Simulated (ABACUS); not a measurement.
## Geometry relaxation of InAs (part 2 of 2)

The same run, continued: InAs (F-43m, 2 atoms in the cell); Kohn-Sham DFT of a periodic cell, revTPSS, SG15 ONCV 1.2 PBE, no spin polarisation (ABACUS 3.10.1); cutoff 1319.75 eV, 5×5×5 k-mesh, fermi-dirac of 0.05 eV. The structure derives from an entry of the Crystallography Open Database.

Geometry of the input (Å; fractional positions):
```
0.0000  3.0180  3.0180
3.0180  0.0000  3.0180
3.0180  3.0180  0.0000
In 0.0000  0.0000  0.0000
As 0.7500  0.7500  0.7500
```

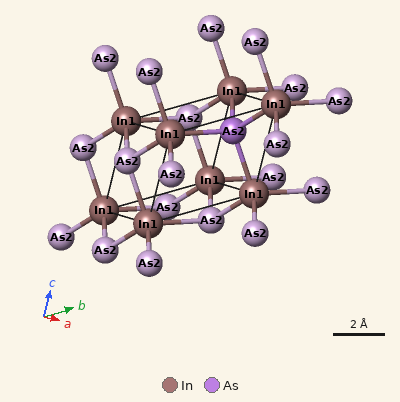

**Figure 1.** The geometry at step 1 of the log (ball-and-stick view of the cell of the calculation, seen slightly off an axis; neighbours outside the cell are drawn fainter; atoms are numbered from 1 in the order of the input).

**What the program printed, continued**
```
----------------------------------------------------------
     Energy           Rydberg                 eV
----------------------------------------------------------
 E_KohnSham     -116.9559888025      -1591.2678629378
 E_Harris       -116.9862819601      -1591.6800224925
 E_Fermi        0.5353942214         7.2844120867
----------------------------------------------------------

 PW ALGORITHM --------------- ION=   1  ELEC=   6--------------------------------

 Density error is 8.34621367874e-08
                          Error Threshold = 1.46004713295e-07
----------------------------------------------------------
     Energy           Rydberg                 eV
----------------------------------------------------------
 E_KohnSham     -116.9559960498      -1591.2679615428
 E_Harris       -116.9562097965      -1591.2708697161
 E_Fermi        0.5351979127         7.2817411709
----------------------------------------------------------

 PW ALGORITHM --------------- ION=   1  ELEC=   7--------------------------------

 Density error is 1.66306810465e-08
                          Error Threshold = 4.63678537708e-10
----------------------------------------------------------
     Energy           Rydberg                 eV
----------------------------------------------------------
 E_KohnSham     -116.9559962296      -1591.2679639894
 E_Harris       -116.9553011877      -1591.2585074589
 E_Fermi        0.5352205577         7.2820492714
----------------------------------------------------------

 PW ALGORITHM --------------- ION=   1  ELEC=   8--------------------------------

 Density error is 6.32894956921e-09
                          Error Threshold = 9.23926724807e-11
----------------------------------------------------------
     Energy           Rydberg                 eV
----------------------------------------------------------
 E_KohnSham     -116.9559962462      -1591.2679642146
 E_KS(sigma->0) -116.9559377597      -1591.2671684657
 E_Harris       -116.9562442111      -1591.2713379500
 E_band         -3.8003439773        -51.7063324519
 E_one_elec     -44.3500280277       -603.4130876368
 E_Hartree      31.3386690190        426.3844663938
 E_xc           -16.8253537658       -228.9206820812
 E_Ewald        -87.1191664987       -1185.3170693925
 E_entropy(-TS) -0.0001169729        -0.0015914978
 E_descf        0.0000000000         0.0000000000
 E_exx          0.0000000000         0.0000000000
 E_Fermi        0.5352423816         7.2823462007
----------------------------------------------------------

 charge density convergence is achieved
 final etot is -1591.2679642 eV
 EFERMI = 7.2823462007 eV

 STATE ENERGY(eV) AND OCCUPATIONS    NSPIN == 1
[... levels at 3 further k points ...]

------------------------------------------------------------------------------------------
 TOTAL-FORCE (eV/Angstrom)
------------------------------------------------------------------------------------------
                       In1         0.0000000000         0.0000000000         0.0000000000
                       As1         0.0000000000         0.0000000000         0.0000000000
------------------------------------------------------------------------------------------

----------------------------------------------------------------
 TOTAL-STRESS (KBAR)
----------------------------------------------------------------
        32.5425546142        -0.0000000000        -0.0000000000
         0.0000000000        32.5425546142        -0.0000000000
         0.0000000000        -0.0000000000        32.5425546142
----------------------------------------------------------------
 TOTAL-PRESSURE: 32.542555 KBAR

 Largest gradient in force is 0.000000 eV/A.
 Threshold is 0.005000 eV/A.

 Largest gradient in stress is 32.542555 kbar.
 Threshold is 0.500000 kbar.

 Relaxation is not converged yet!
CARTESIAN COORDINATES ( UNIT =       8.065533517500 Bohr ).
    atom                   x                   y                   z     mag                  vx                  vy                  vz
tauc_In1            0.0000000000        0.0000000000        0.0000000000  0.0000        0.0000000000        0.0000000000        0.0000000000
tauc_As1            1.0902706168        1.0902706168        1.0902706168  0.0000        0.0000000000        0.0000000000        0.0000000000

                          Volume (Bohr^3) = 402.956757
                             Volume (A^3) = 59.711959

 Lattice vectors: (Cartesian coordinate: in unit of a_0)
            +0.000000           +0.726847           +0.726847
            +0.726847           +0.000000           +0.726847
            +0.726847           +0.726847           -0.000000
 Reciprocal vectors: (Cartesian coordinate: in unit of 2 pi/a_0)
            -0.687903           +0.687903           +0.687903
            +0.687903           -0.687903           +0.687903
            +0.687903           +0.687903           -0.687903

 -------------------------------------------
 STEP OF RELAXATION : 2
 -------------------------------------------

[... set-up of the moved cell ...]

 PW ALGORITHM --------------- ION=   2  ELEC=   1--------------------------------
 Notice: Threshold on eigenvalues was too large.
 hsover_error=0.180000 > DRHO=0.000958
 Origin diag ethr = 0.010000
 New diag ethr = 0.000005

 Density error is 0.000112006680
                          Error Threshold = 0.000005322059
----------------------------------------------------------
     Energy           Rydberg                 eV
----------------------------------------------------------
 E_KohnSham     -116.9564954119      -1591.2747557126
 E_Harris       -117.0477954493      -1592.5169564485
 E_Fermi        0.4626385874         6.2945209029
----------------------------------------------------------

[... 3 further cycles ...]
 PW ALGORITHM --------------- ION=   2  ELEC=   5--------------------------------

 Density error is 0.000000007979
                          Error Threshold = 0.000000001663
----------------------------------------------------------
     Energy           Rydberg                 eV
----------------------------------------------------------
 E_KohnSham     -116.9577859931      -1591.2923149704
 E_KS(sigma->0) -116.9577288012      -1591.2915368350
 E_Harris       -116.9578247191      -1591.2928418654
 E_band         -4.8860081691        -66.4775515746
 E_one_elec     -48.0520444751       -653.7816054109
 E_Hartree      32.5944325117        443.4700052350
 E_xc           -16.7469454393       -227.8538820695
 E_Ewald        -84.7531142066       -1153.1252764541
 E_entropy(-TS) -0.0001143838        -0.0015562708
 E_descf        0.0000000000         0.0000000000
 E_exx          0.0000000000         0.0000000000
 E_Fermi        0.4609239775         6.2711924387
----------------------------------------------------------

 charge density convergence is achieved
 final etot is -1591.29231497041 eV
 EFERMI = 6.27119243866 eV

 STATE ENERGY(eV) AND OCCUPATIONS    NSPIN == 1
[... levels at 3 further k points ...]

------------------------------------------------------------------------------------------
 TOTAL-FORCE (eV/Angstrom)
------------------------------------------------------------------------------------------
                       In1         0.0000000000         0.0000000000         0.0000000000
                       As1         0.0000000000         0.0000000000         0.0000000000
------------------------------------------------------------------------------------------

----------------------------------------------------------------
 TOTAL-STRESS (KBAR)
----------------------------------------------------------------
       -12.6442245756         0.0000000000         0.0000000000
         0.0000000000       -12.6442245756        -0.0000000000
         0.0000000000        -0.0000000000       -12.6442245756
----------------------------------------------------------------
 TOTAL-PRESSURE: -12.644225 KBAR

 Largest gradient in force is 0.000000 eV/A.
 Threshold is 0.005000 eV/A.

 Largest gradient in stress is 12.644225 kbar.
 Threshold is 0.500000 kbar.

 Relaxation is not converged yet!
CARTESIAN COORDINATES ( UNIT =       8.065533517500 Bohr ).
    atom                   x                   y                   z     mag                  vx                  vy                  vz
tauc_In1            0.0000000000        0.0000000000        0.0000000000  0.0000        0.0000000000        0.0000000000        0.0000000000
tauc_As1            1.0807008948        1.0807008948        1.0807008948  0.0000        0.0000000000        0.0000000000        0.0000000000

                          Volume (Bohr^3) = 392.438903
                             Volume (A^3) = 58.153376

 Lattice vectors: (Cartesian coordinate: in unit of a_0)
            +0.000000           +0.720467           +0.720467
            +0.720467           +0.000000           +0.720467
            +0.720467           +0.720467           -0.000000
 Reciprocal vectors: (Cartesian coordinate: in unit of 2 pi/a_0)
            -0.693994           +0.693994           +0.693994
            +0.693994           -0.693994           +0.693994
            +0.693994           +0.693994           -0.693994

 -------------------------------------------
 STEP OF RELAXATION : 3
 -------------------------------------------

[... set-up of the moved cell ...]

 PW ALGORITHM --------------- ION=   3  ELEC=   1--------------------------------
 Notice: Threshold on eigenvalues was too large.
 hsover_error=0.180000 > DRHO=0.000235
 Origin diag ethr = 0.010000
 New diag ethr = 0.000001

 Density error is 0.000138269072
                          Error Threshold = 0.000001306957
----------------------------------------------------------
     Energy           Rydberg                 eV
----------------------------------------------------------
 E_KohnSham     -116.9580278716      -1591.2956058972
 E_Harris       -116.8741075222      -1590.1538109660
 E_Fermi        0.4819687665         6.5575214818
----------------------------------------------------------

[... 3 further cycles ...]
 PW ALGORITHM --------------- ION=   3  ELEC=   5--------------------------------

 Density error is 0.000000005172
                          Error Threshold = 0.000000000172
----------------------------------------------------------
     Energy           Rydberg                 eV
----------------------------------------------------------
 E_KohnSham     -116.9582506479      -1591.2986369237
 E_KS(sigma->0) -116.9581937057      -1591.2978621859
 E_Harris       -116.9580958646      -1591.2965309882
 E_band         -4.5468582302        -61.8631799292
 E_one_elec     -46.8753829699       -637.7723043222
 E_Hartree      32.1921402577        437.9965383201
 E_xc           -16.7712819527       -228.1849973209
 E_Ewald        -85.5036120988       -1163.3363241251
 E_entropy(-TS) -0.0001138843        -0.0015494756
 E_descf        0.0000000000         0.0000000000
 E_exx          0.0000000000         0.0000000000
 E_Fermi        0.4838946039         6.5837238446
----------------------------------------------------------

 charge density convergence is achieved
 final etot is -1591.29863692370 eV
 EFERMI = 6.58372384464 eV

 STATE ENERGY(eV) AND OCCUPATIONS    NSPIN == 1
 1/3 kpoint (Cartesian) = 0.00000 0.00000 0.00000 (5961 pws)
       1      -7.675310       0.016000
       2      -7.675310       0.016000
       3      -7.675310       0.016000
       4      -7.570934       0.016000
       5      -7.570934       0.016000
       6      -5.220062       0.016000
       7       6.095616       0.015999
       8       6.548838       0.010683
       9       6.548838       0.010683
      10       6.548838       0.010683
      11      10.486037       0.000000
      12      10.486037       0.000000
      13      10.486037       0.000000

 2/3 kpoint (Cartesian) = 0.13880 0.13880 0.13880 (6000 pws)
       1      -7.718796       0.128000
       2      -7.663542       0.128000
       3      -7.663542       0.128000
       4      -7.570432       0.128000
       5      -7.570432       0.128000
       6      -4.843087       0.128000
       7       3.538165       0.128000
       8       6.154226       0.127976
       9       6.154226       0.127976
      10       7.695258       0.000000
      11      11.034713       0.000000
      12      11.034713       0.000000
      13      11.068323       0.000000

 3/3 kpoint (Cartesian) = 0.27760 0.27760 0.27760 (5987 pws)
       1      -7.781706       0.128000
       2      -7.649583       0.128000
       3      -7.649583       0.128000
       4      -7.564288       0.128000
       5      -7.564288       0.128000
       6      -4.039486       0.128000
       7       1.290648       0.128000
       8       5.678115       0.128000
       9       5.678115       0.128000
      10       7.440652       0.000000
      11      11.270765       0.000000
      12      11.270765       0.000000
      13      13.082062       0.000000

------------------------------------------------------------------------------------------
 TOTAL-FORCE (eV/Angstrom)
------------------------------------------------------------------------------------------
                       In1         0.0000000000         0.0000000000         0.0000000000
                       As1         0.0000000000         0.0000000000         0.0000000000
------------------------------------------------------------------------------------------

----------------------------------------------------------------
 TOTAL-STRESS (KBAR)
----------------------------------------------------------------
         0.0074392087         0.0000000000        -0.0000000000
        -0.0000000000         0.0074392087         0.0000000000
        -0.0000000000        -0.0000000000         0.0074392087
----------------------------------------------------------------
 TOTAL-PRESSURE: 0.007439 KBAR

 Largest gradient in force is 0.000000 eV/A.
 Threshold is 0.005000 eV/A.

 Largest gradient in stress is 0.007439 kbar.
 Threshold is 0.500000 kbar.

 Relaxation is converged!

 --------------------------------------------
 !FINAL_ETOT_IS -1591.2986369237012241 eV
 --------------------------------------------
```

**Trajectory as extended XYZ (Å, eV, eV/Å), 3 frames, from step=0 to step=2**
```
2
Lattice="0.0000 3.0180 3.0180 3.0180 0.0000 3.0180 3.0180 3.0180 0.0000" Properties=species:S:1:pos:R:3:forces:R:3 step=0 energy=-1591.26796 pressure_GPa=3.25
In    0.0000    0.0000    0.0000    0.0000   0.0000   0.0000
As    4.5270    4.5270    4.5270    0.0000   0.0000   0.0000
2
Lattice="0.0000 3.1023 3.1023 3.1023 0.0000 3.1023 3.1023 3.1023 -0.0000" Properties=species:S:1:pos:R:3:forces:R:3 step=1 energy=-1591.29231 pressure_GPa=-1.26
In    0.0000    0.0000    0.0000    0.0000   0.0000   0.0000
As    4.6534    4.6534    4.6534    0.0000   0.0000   0.0000
2
Lattice="0.0000 3.0750 3.0750 3.0750 0.0000 3.0750 3.0750 3.0750 -0.0000" Properties=species:S:1:pos:R:3:forces:R:3 step=2 energy=-1591.29864 pressure_GPa=0.00
In    0.0000    0.0000    0.0000    0.0000   0.0000   0.0000
As    4.6125    4.6125    4.6125    0.0000   0.0000   0.0000
```

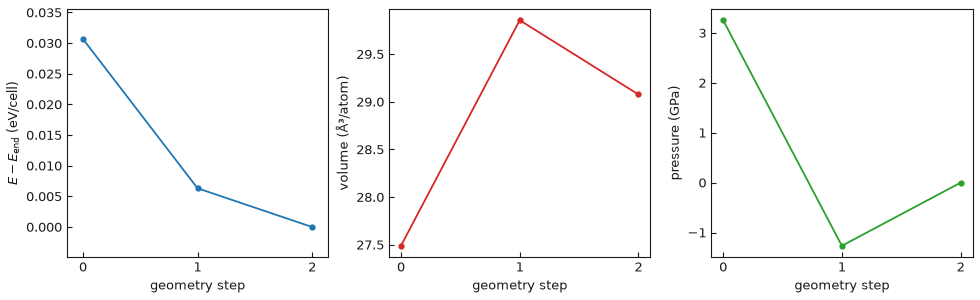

**Figure 2.** Progress of the relaxation, step by step (steps are counted from 0).

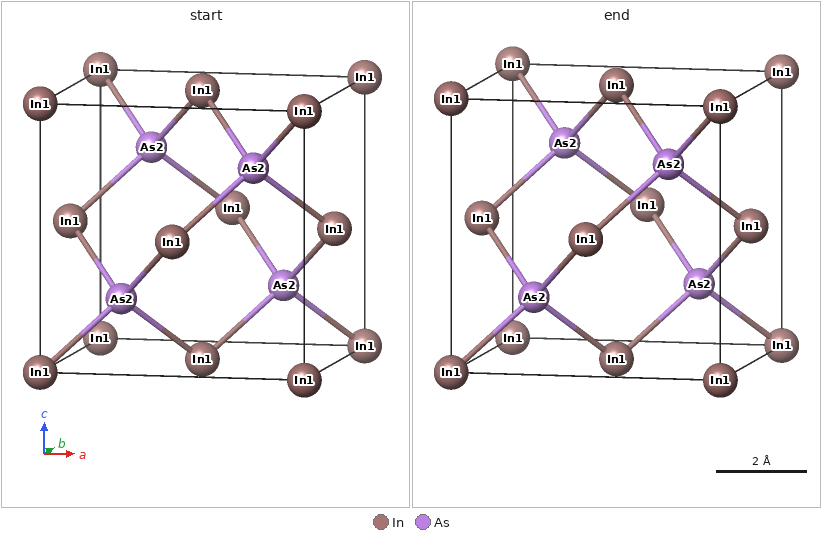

**Figure 3.** Before (left) and after (right) the relaxation, at one scale (ball-and-stick view of the cell 4 times as large as that of the calculation, set on its symmetry axes, seen slightly off an axis). The energy falls by 30.7 meV per cell of the calculation in 2 geometry steps. All forces vanish by symmetry, so only the cell relaxes. Pressure: 3.25 GPa at the start and 0.00 GPa at the end. No atom moves by more than 0.005 Å relative to the cell. The volume changes by +5.8 %, with a = b = c 6.036 → 6.150 Å (+1.9 %). Among the contacts that change: In1–As2 2.614 → 2.663 Å. The space group stays F-43m (No. 216). (Atoms are counted from 1 in the order of the input.)

Launch command: `OMP_NUM_THREADS=1 mpirun -np 4 abacus > log`.
